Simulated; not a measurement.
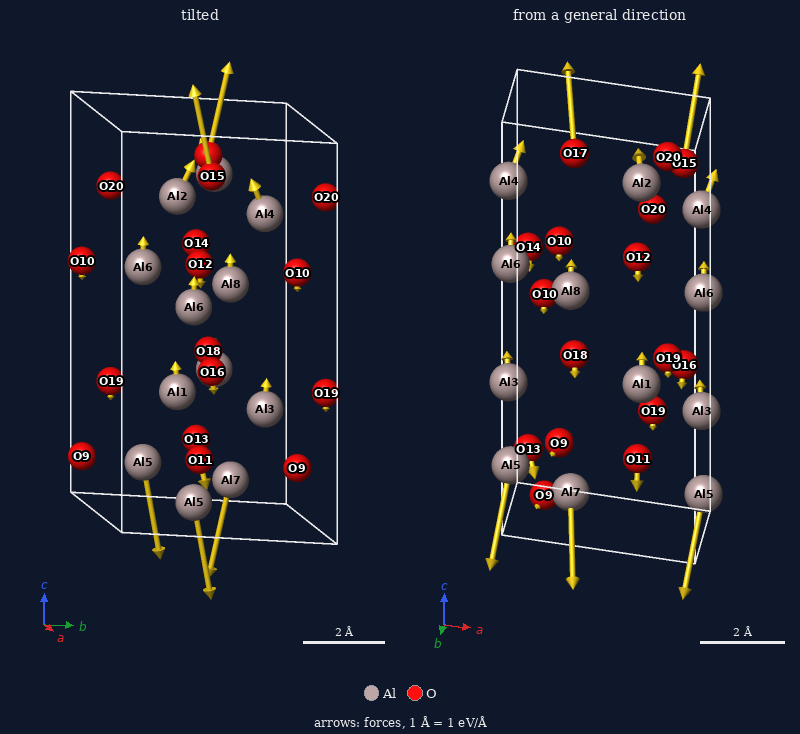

A spheres-only rendering, viewed slightly off an axis and from a general direction. The frame is the simulation cell; atoms at its boundary are shown with their periodic copies. The arrows are the computed forces on the atoms.

System: Al2O3. Method: DFT r2SCAN, scalar-relativistic, plane waves, PAW; plane waves up to 500 eV, a 5×5×3 grid in reciprocal space, Gaussian smearing of 0.05 eV, no spin polarisation.

Q: Is the structure at a minimum of the energy?

A: No. The atoms still feel forces of up to about 2.2 eV/Å, far above a usual threshold of 0.01 to 0.03 eV/Å.

The model was built from a structure listed in the Materials Project. The crystal was then opened or pressed together across a cut. A calculation with the program used it as input.

The r2SCAN single point behind this (20 atoms in its input) took 45 s of wall time on 2 threads of Arm Neoverse V1, with a peak memory of 1.2 GiB. The host was shared, so the time is rough. The program was a development build.
